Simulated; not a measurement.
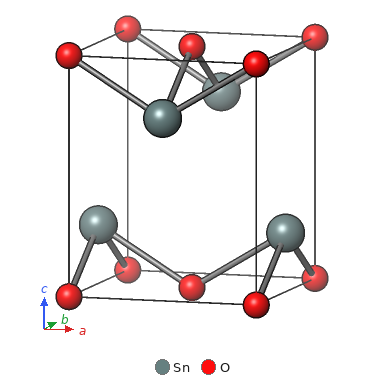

System: SnO, space group P4/nmm (No. 129). The picture shows the cell.

Structure:
```xyz
4
Lattice="3.8371 0.0000 0.0000 0.0000 3.8371 0.0000 0.0000 0.0000 4.7621" Properties=species:S:1:pos:R:3 pbc="T T T"
Sn    0.0000    1.9185    1.1584
Sn    1.9185    0.0000    3.6038
O     0.0000    0.0000    0.0000
O     1.9185    1.9185    0.0000
```

How it was computed, with an electronic-structure code: one atom of a crystal moved along a line, all else fixed, by plane-wave density functional theory with PAW datasets, free energies less that of the undisturbed cell, pressure positive in compression; scalar-relativistic. Level: PBE with D3(BJ), no spin polarisation.

wave cutoff 420 eV; k mesh 12×12×10; occupations Gaussian; smearing width 0.15 eV; k shift (0, 0, 0) (mesh steps); start relaxed; moved atom 3; direction (−0.7071, −0.7071, 0) (Cartesian unit vector).

The points at displacement −0.3375, −0.1125, 0.225 and 0.45 follow from computed ones by symmetry.

Predict the energy change, force along the direction (sum over moved atoms) and pressure against displacement. The displacement takes the values −0.4500, −0.3375, −0.2250, −0.1125, 0.0000, 0.0563, 0.1125, 0.1688, 0.2250, 0.2813, 0.3375, 0.3938, 0.4500 Å.

The energy rises on both sides of the starting structure, which is therefore the lowest of these points. The energy change is 0.8538 eV/cell at displacement −0.4500 Å and 0.8538 eV/cell at 0.4500 Å; the lowest computed point is at displacement 0.0000 Å (0.0000 eV/cell). The force along the direction (sum over moved atoms) falls from 4.13 eV/Å at displacement −0.4500 Å to −4.13 eV/Å at 0.4500 Å, and changes sign near 0.00 Å. The pressure goes from 5.998 GPa at displacement −0.4500 Å to 5.998 GPa at 0.4500 Å, not monotonically, with a low of −0.007 GPa at 0.0000 Å.

| displacement (Å) | energy change (eV/cell) | force along the direction (sum over moved atoms) (eV/Å) | pressure (GPa) |
| --- | --- | --- | --- |
| −0.4500 | 0.8538 | 4.13 | 5.998 |
| −0.3375 | 0.4608 | 2.89 | 3.369 |
| −0.2250 | 0.1982 | 1.81 | 1.491 |
| −0.1125 | 0.0485 | 0.87 | 0.367 |
| 0.0000 | 0.0000 | 0.00 | −0.007 |
| 0.0563 | 0.0121 | −0.43 | 0.087 |
| 0.1125 | 0.0485 | −0.87 | 0.367 |
| 0.1688 | 0.1102 | −1.33 | 0.836 |
| 0.2250 | 0.1982 | −1.81 | 1.491 |
| 0.2813 | 0.3145 | −2.33 | 2.337 |
| 0.3375 | 0.4608 | −2.89 | 3.369 |
| 0.3938 | 0.6399 | −3.49 | 4.591 |
| 0.4500 | 0.8538 | −4.13 | 5.998 |

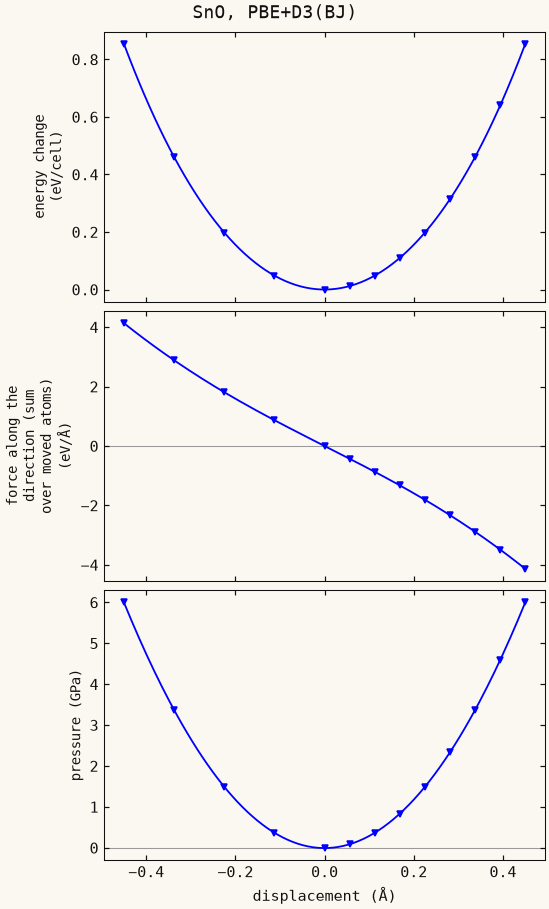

Run times: 9 of the runs behind this (PBE+D3(BJ) single point; inputs of 4 atoms) took 10 to 74 s of wall time each (median 30 s), on 1 to 2 threads of various Arm Neoverse and Intel Xeon processors. Launch command of the longest: `dft run input.yaml --threads 1 --pin off --max-ram 2560MiB --backend cpu --events-out ev --progress --plain --runs-dir out`. The hosts were shared, so the times are rough. The program was a development build.
